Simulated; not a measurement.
**Energy of SnO$_{2}$ along a strain of the cell**

System: SnO$_{2}$ (6 atoms in the cell).
Method: DFT LDA, scalar-relativistic, plane waves, PAW, PAW set soft_1, no spin polarisation.

The 6 runs differ only in the geometry, by a strain of the cell at fixed fractional positions. Against run 4, the strain is εzz = η. The structure derives from a Materials Project entry.

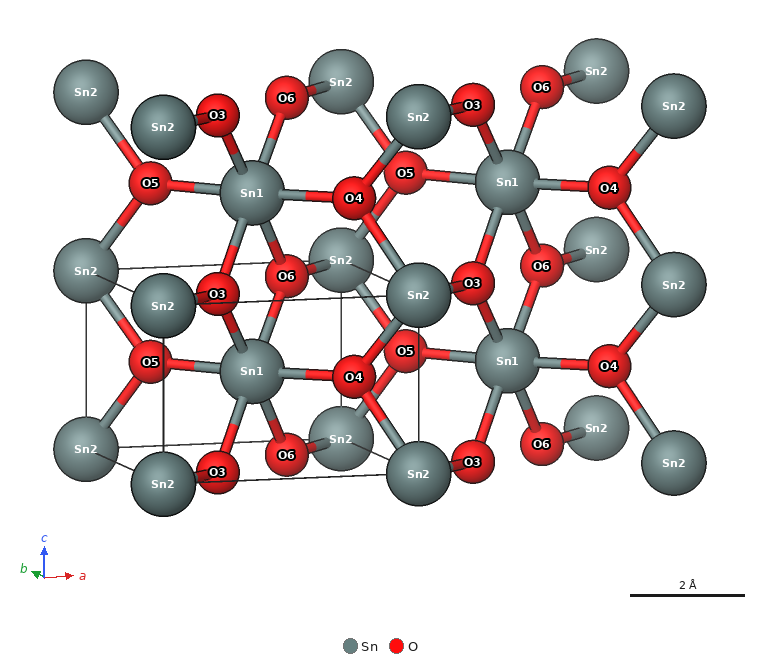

Figure 1. The structure of run 4 (ball-and-stick view of the cell of the calculation, repeated 2 × 1 × 2, seen slightly off an axis; atoms are numbered from 1 in the order of the input). An atom can appear more than once, as a periodic image.

## Input of run 4
```yaml
crystal:
  lattice:
    - [4.7201335122, 0.0, 0.0]
    - [0.0, 4.7206343096, 0.0]
    - [0.0, 0.0, 3.1888226875]
  atoms:
    - { symbol: Sn, position: [0.5, 0.5, 0.5022115156] }
    - { symbol: Sn, position: [0.0, 0.0, -0.0022115156] }
    - { symbol: O, position: [0.305992035, 0.3061675039, -0.0141117912] }
    - { symbol: O, position: [0.805992035, 0.1938324961, 0.5141117912] }
    - { symbol: O, position: [0.194007965, 0.8061675039, 0.5141117912] }
    - { symbol: O, position: [0.694007965, 0.6938324961, -0.0141117912] }
basis:
  ecutwfc: 520.0
kpoints:
  mp_grid: { grid: [6, 6, 8] }
hamiltonian:
  xc: lda
  pseudopotentials: { kind: paw, paw: { folder: soft_1 } }
scf:
  occupations: { method: gaussian, width: 0.05 }
output:
  forces: true
  stress: true
  eigenvalues: true
```

Command:
```bash
dft run input.yaml --threads 2 --pin off --max-ram 4096MiB --backend cpu --events-out ev --progress --plain --runs-dir out
```

Lattice vectors (Å) and fractional positions of run 4:
```
   4.720134    0.000000    0.000000
   0.000000    4.720634    0.000000
   0.000000    0.000000    3.188823
Sn  0.500000  0.500000  0.502212
Sn  0.000000  0.000000 -0.002212
O   0.305992  0.306168 -0.014112
O   0.805992  0.193832  0.514112
O   0.194008  0.806168  0.514112
O   0.694008  0.693832 -0.014112
```

Run 5 differs from it as follows:
```diff
-    - [0.0, 0.0, 3.1888226875]
+    - [0.0, 0.0, 3.337740707]
```

## Results, with one run withheld

| run | strain parameter η (%) | free energy per atom, from the lowest run given (meV) | pressure (GPa) | gap on the mesh (eV) |
| --- | --- | --- | --- | --- |
| 1 | −7.0000 | 100.83 | 23.90 | 2.29 |
| 2 | −4.6700 | 42.75 | 14.81 | 1.90 |
| 3 | −2.3300 | 10.43 | 7.06 | 1.53 |
| 4 | 0.0000 | 0.00 | 0.52 | 1.17 |
| 5 | 4.6700 | ? | ? | ? |
| 6 | 7.0000 | 65.22 | −13.44 | 0.22 |

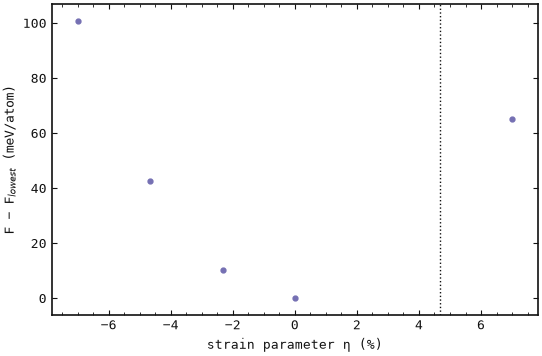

Figure 2. Free energy per atom of the runs given; the dotted line marks run 5.

Fit the runs given and predict run 5.

A cubic polynomial in the coordinate, fitted to the 5 runs given, misses them by at most 0.09 meV per atom. With x = η + 1.4000, it reads F = 3.7945 − 5.2389 x + 1.8925 x² − 0.047422 x³ (meV per atom). At run 5 it gives 31.12 meV per atom, and the run itself gives 30.40. The fit has its minimum at η = 0.0648 %. The fit misses that run by 0.72 meV per atom. The gap on the mesh goes, without turning, from 2.29 eV in run 1 to 0.22 eV in run 6; run 5 has 0.51 eV. These are gaps of this functional on this mesh, which can miss the band edges; they aren't the measured gap.

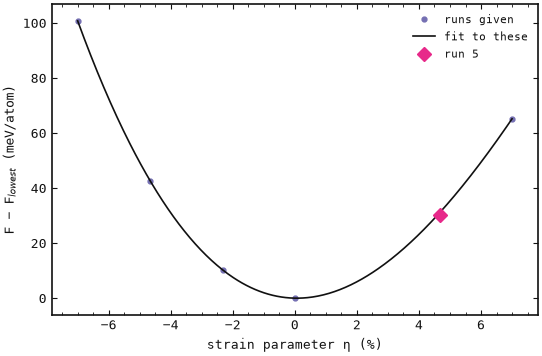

Figure 3. The fit and the withheld run.

## Output, shortened to warnings, some set-up lines, iterations and results (run 5)
```
Warning: [file] the record states the generating functional pbe (its physics header spells it `PBE`), which answers neither for hamiltonian.xc's functional nor for the lda family's — results may be inconsistent (PPs are generated against a specific XC)
Warning: [file] the record states the generating functional pbe (its physics header spells it `PBE`), which answers neither for hamiltonian.xc's functional nor for the lda family's — results may be inconsistent (PPs are generated against a specific XC)
Basis set: ecut = 520 eV, 2045 PW (Γ)
Symmetry: 4 space group operations
k-points: 80 of 288 (time reversal used)
Initial density: superposition of atomic densities (chi_scale 0.1, normalization cell, long waves kept (reshape's long-wave potential 0.00 eV rms))
[...]
SCF iter   1: F=—  HF=-13980.919861 eV  |F-HF|=—  |Δ(HF+E_count)|=         —  Δρ=6.49e-2  dr2=2.28e0  ethr=3.10e-3  ⟨swp⟩=6.1  Hψ=11940  notcnv=0
SCF iter   2: F=—  HF=-13980.459137 eV  |F-HF|=—  |Δ(HF+E_count)|=   4.61e-1  Δρ=3.33e-2  dr2=6.03e-1  ethr=3.10e-3  ⟨swp⟩=2.6  Hψ=4863  notcnv=0  defer=143
SCF iter   3: F=—  HF=-13980.298960 eV  |F-HF|=—  |Δ(HF+E_count)|=   1.60e-1  Δρ=4.21e-3  dr2=1.09e-2  ethr=1.16e-3  ⟨swp⟩=2.7  Hψ=4319  notcnv=0  defer=143
SCF iter   4: F=—  HF=-13980.298284 eV  |F-HF|=—  |Δ(HF+E_count)|=   6.76e-4  Δρ=8.26e-4  dr2=3.26e-4  ethr=2.09e-5  ⟨swp⟩=2.2  Hψ=4601  notcnv=0  defer=63
SCF iter   5: F=—  HF=-13980.298401 eV  |F-HF|=—  |Δ(HF+E_count)|=   1.16e-4  Δρ=1.37e-4  dr2=1.65e-5  ethr=6.26e-7  ⟨swp⟩=2.0  Hψ=4405  notcnv=0  defer=63
SCF iter   6: F=—  HF=-13980.298400 eV  |F-HF|=—  |Δ(HF+E_count)|=   8.83e-7  Δρ=4.17e-5  dr2=9.57e-7  ethr=3.17e-8  ⟨swp⟩=2.1  Hψ=4216  notcnv=0  defer=62
SCF iter   7: F=-13980.298400 eV  HF=-13980.298400 eV  |F-HF|=2.91e-8  |Δ(HF+E_count)|=   2.27e-7  Δρ=8.47e-6  dr2=4.97e-8  ethr=1.92e-10  ⟨swp⟩=11.2  Hψ=13225  notcnv=0
SCF 1 converged in 7 iterations: F = -13980.298400 eV  dr2 = 4.97e-8
SCF converged after 7 iterations
Free energy (F): -13980.298400 eV
Harris-Foulkes:  -13980.298400 eV  (|F-HF|=2.91e-8)
Internal energy: -13980.298400 eV  (E = F + TS)
E sigma→0 (E₀):  -13980.298400 eV
Fermi energy:    8.887665 eV
--- Per-component energies (eV) ---
  E_band       = -156.719606
  E_kinetic    = 1009.832568
  E_local      = -3208.654182  (includes V_loc(G=0)·N_el)
  E_nonlocal   = 517.631682
  E_hartree    = 1442.551742
  E_xc         = -528.035222
  E_vxc        = -520.592757  (∫ρ·V_xc dr)
  E_paw        = -9066.266125  (= ΣΔE_a)
  E_vpaw       = -840.040986  (= ΣTr[D̂ρ^β])
  E_aug_tail   = 0.001017  (compensation charges beyond the density's cutoff)
  E_ewald      = -4148.597346
  E_core_change = 1.237468  (= ΣΔE_core)
  E_smearing   = -0.000000  (= −TS)
  E_closure    = 0.000000  (closes the sum)
  Σ components = -13980.298400   (vs F -13980.298400, Δ=0.00e0)
--- Forces (eV/Å), atoms counted from 1 ---
  atom   1  Sn    -0.00000000     0.00000000    -0.64616136
  atom   2  Sn    -0.00000000     0.00000000     0.64616136
  atom   3  O      0.11199111     0.11119501     0.70911051
  atom   4  O      0.11199111    -0.11119501    -0.70911051
  atom   5  O     -0.11199111     0.11119501    -0.70911051
  atom   6  O     -0.11199111    -0.11119501     0.70911051
  max |Σ_I F_I| component: 1.39e-17 eV/Å
--- Stress (GPa, compression-positive) ---
       -5.949631       0.000000       0.000000
        0.000000      -5.952663       0.000000
        0.000000       0.000000     -16.936366
  P = ⅓ Tr σ = -9.6129 GPa (-96.129 kbar)
```

Warnings of the run: the PAW datasets were made with another functional.

Timing: 6 timed runs behind this (LDA single point; inputs of 6 atoms) needed 8.8 to 12 s of wall time each (median 11 s), on 2 threads of Intel Xeon Platinum 8375C (Ice Lake). The hosts were shared with other jobs. The program was a development build.
